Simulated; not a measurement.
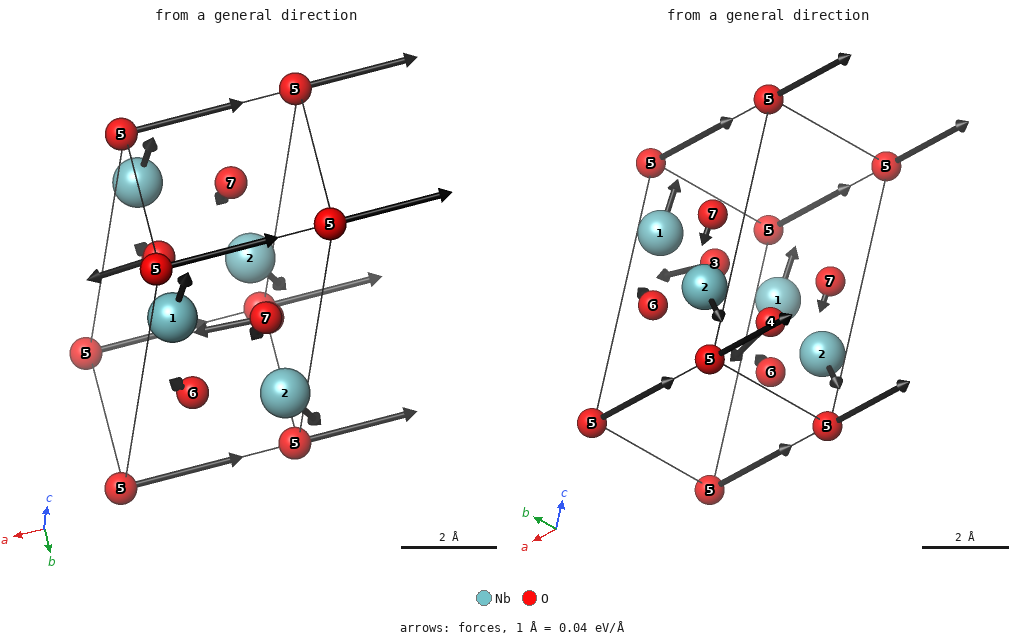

View from two general directions, drawn as a spheres-only model. The lines enclose the cell (the run's own, in a reduced setting); boundary atoms appear with their images. The arrows are the computed forces on the atoms.

System: Nb2O5. Run with DFT PBEsol, scalar-relativistic, plane waves, PAW and these settings: plane-wave cutoff 420 eV, k-points about 0.21 Å⁻¹ apart, Gaussian smearing of 0.05 eV, no spin polarisation.

### Could this be the end point of a relaxation?

No. The atoms still feel forces of up to about 0.094 eV/Å, above a usual threshold of 0.01 to 0.03 eV/Å.

### On which atom is the force largest?

O5, about 0.094 eV/Å.

### How do the mean forces compare between the elements?

Mean magnitudes: about Nb 0.035 eV/Å, O 0.048 eV/Å.

Source of the structure: a structure listed in the Materials Project. The cell was then strained or its atoms displaced on purpose. A calculation with the program used it as input.

The PBEsol single point behind this (7 atoms in its input) took 27 s on 2 threads of Intel Xeon at 2.7 GHz, with a peak memory of 0.64 GiB. The host was shared with other jobs. The program was a development build.
